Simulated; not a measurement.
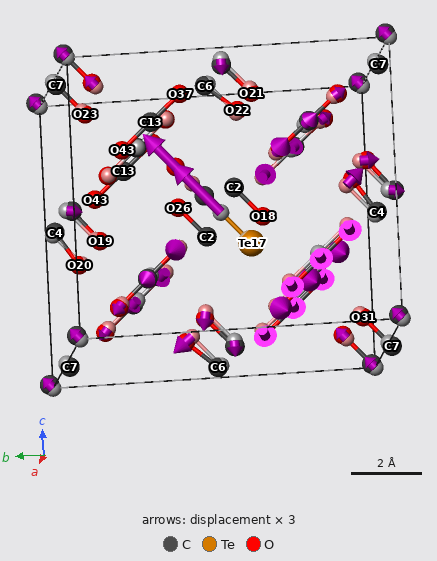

A relaxation of a defect cell of composition TeC$_{16}$O$_{31}$. The starting structure is drawn faded, the final one solid; purple arrows show the displacements, magnified 3 times.

The picture is a ball-and-stick view of the cell of the calculation (origin shifted), seen from a free direction.

Case: Te on a O site (f), charge +0, atoms relaxed at the host's cell.

Level of theory: DFT PBE+D3(BJ), scalar-relativistic, plane waves, PAW. Settings: plane-wave cutoff 420 eV; k-point mesh 2 × 2 × 2; occupations gaussian; smearing width 0.01 eV; no spin polarisation; atoms relaxed in a fixed cell; force threshold 0.025 eV/Å; at most 45 steps.

**Describe the change and its energy.**

Over 6 accepted moves (7 points after the start) the energy falls by 30.457 eV per cell of the calculation. The largest force component goes from 100 to 0.022 eV/Å. 1 step only repeated the SCF at the same geometry. The largest moves, 0.67 Å, are those of C and O atoms. By element the largest moves are C 0.67 Å, O 0.67 Å, Te 0.07 Å. The lattice vectors keep their values. Near-neighbour distances that change, for instance: C–Te 1.169 → 1.913 Å, O–Te 2.338 → 3.081 Å. Cost: 2.5 min on 4 threads of Intel(R) Xeon(R) Platinum 8488C (Sapphire Rapids) (shared host), peak memory 2.9 GiB.
